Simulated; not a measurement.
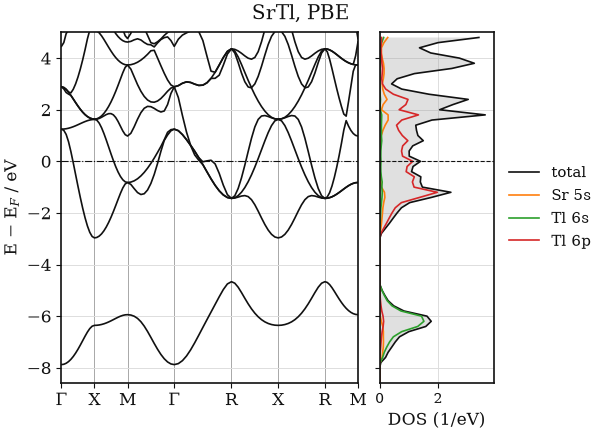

Write a caption that states what the plot shows.

Band structure and density of states of SrTl, space group Pm-3m (No. 221), 2 atoms in the cell. Computed with an electronic-structure code: DFT, PBE, all-electron LAPW, scalar-relativistic, no spin polarisation, 8×8×8 k mesh. Energies are counted from the Fermi level. The path runs straight from each named point to the next. The partial curves are projected on atomic shells; they sum to less than the total at higher energies, where shells without a projector contribute.

A metal: 3 bands cross the Fermi level along this path. Bands cross the Fermi level on every line of the path. At M the nearest levels lie 0.82 eV below and 0.98 eV above the Fermi level. The density of states at the Fermi level is about 1.2 per eV and cell (mean within 0.25 eV), or 0.59 per atom.

Spin-orbit coupling is left out, which matters for Tl.

Time and hardware: the run behind this (2 atoms in its input) took 41 s (wall time) on one thread of Intel Xeon Platinum 8175M (Skylake/Cascade Lake), with a peak memory of 0.38 GiB. The host was shared, so the time is rough. The program was a development build.
